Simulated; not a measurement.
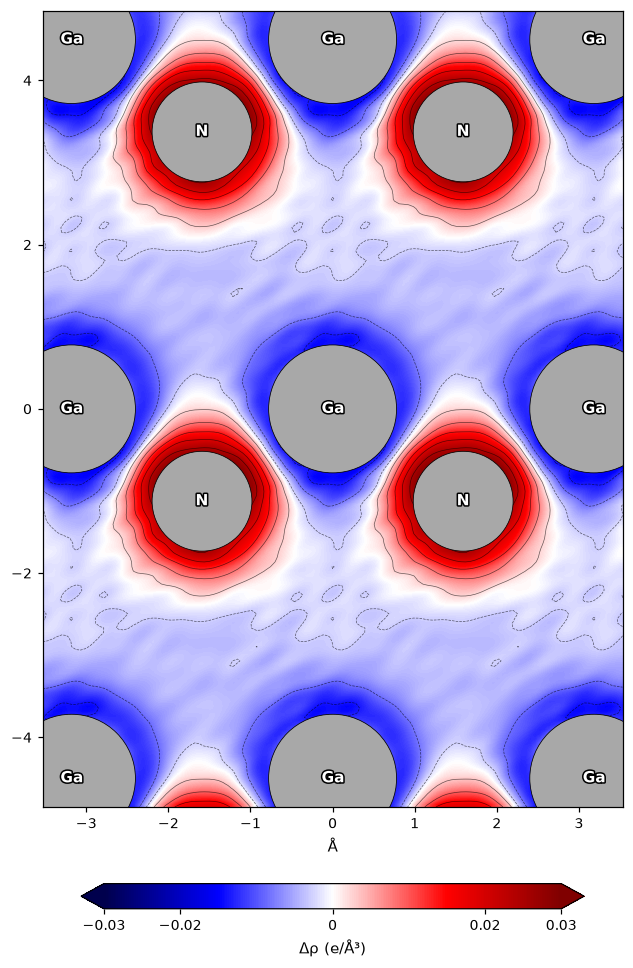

GaN. Difference of the valence pseudo-densities of two functionals at the same geometry, on the (11̄0) plane of the calculation cell: one of PBEsol and r2SCAN less the other.

Both computed with an electronic-structure code (plane waves, PAW), on the same k-point mesh. Grey discs cover the atomic cores.

### Which was subtracted from which, and what does the map show?

It is r2SCAN less PBEsol. Against PBEsol, r2SCAN gives less density around Ga (−0.010 e/Å³ on average at 1.0 Å from the nucleus), more density around N (+0.018 e/Å³ on average at 0.8 Å from the nucleus) and less density in the space between the atoms (−0.002 e/Å³ on average).

Run times: of two timed runs behind this, the shorter took 23 s of wall time and the longer 25 s, on one thread of Intel Xeon Platinum 8259CL (Skylake/Cascade Lake). Shared hosts; development build.
